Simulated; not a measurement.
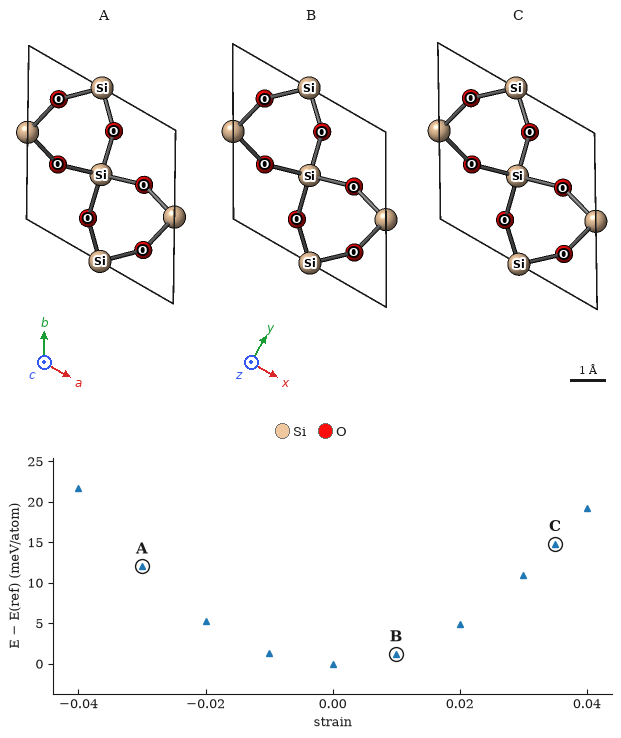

Energy scan for solid SiO$_{2}$ (P6_222), in which the cell is strained along x alone, with the atoms kept at their fractional coordinates. x, y and z are the Cartesian axes of the input. The lettered frames are marked on the plot. A ball-and-stick model of the cell of the calculation, seen along the c axis.

Method: DFT PBE, scalar-relativistic, plane waves, PAW. Settings: plane-wave cutoff 420 eV; k-point mesh 6 × 6 × 4; occupations gaussian; smearing width 0.05 eV; no spin polarisation. Energies (free energies at the smearing named) are counted from the relaxed crystal.

> What does the scan show?

Of the computed points the lowest is at the strain 0.00, 0.0 meV/atom. At the ends of the scan the energy is 21.8 meV/atom (−0.04) and 19.3 meV/atom (0.04). The curvature at zero strain, (1/V) d²E/dε², is about 290 GPa; it is C₁₁ with clamped ions. The distortion takes the space group from P6_222 to C222. At the strain −0.04 the cell of the drawing goes a 5.105 → 4.901 Å, b 5.105 → 5.055 Å, γ 120.0° → 119.0°.

Run times: 10 of the runs behind this (PBE single point; inputs of 9 atoms) needed 5.2 to 8 s of wall time each (median 6.7 s), on 2 threads of Arm Neoverse V1. Launch command: `dft run input.yaml --threads 2 --pin off --max-ram 5120MiB --backend cpu --events-out ev --progress --plain --runs-dir out`. The hosts were shared, and the program was a development build.
